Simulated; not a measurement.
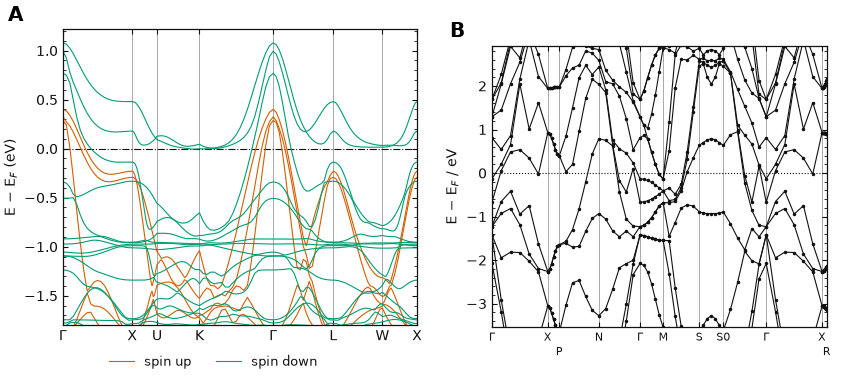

Two computed band structures (energies from the Fermi level, put mid-gap where there is a gap).

Match each plot to its system.
1. YbN, space group Fm-3m (No. 225), 4 atoms in the cell, a structure borrowed from another compound; r2SCAN, the program
2. TaP, space group I4_1/amd (No. 141), 4 atoms in the cell; r2SCAN, the program

Answer. A is 1 (YbN: metal, path Γ–X–U–K–Γ–L–W–X); B is 2 (TaP: metal, path Γ–X–P–N–Γ–M–S–S0–Γ–X–R).

Time and hardware: of two timed runs behind this, the shorter took 36 s of wall time and the longer 7.8 min, on 1 to 2 threads of Intel Xeon Platinum 8259CL (Skylake/Cascade Lake), where recorded. Some shared hosts; development build.
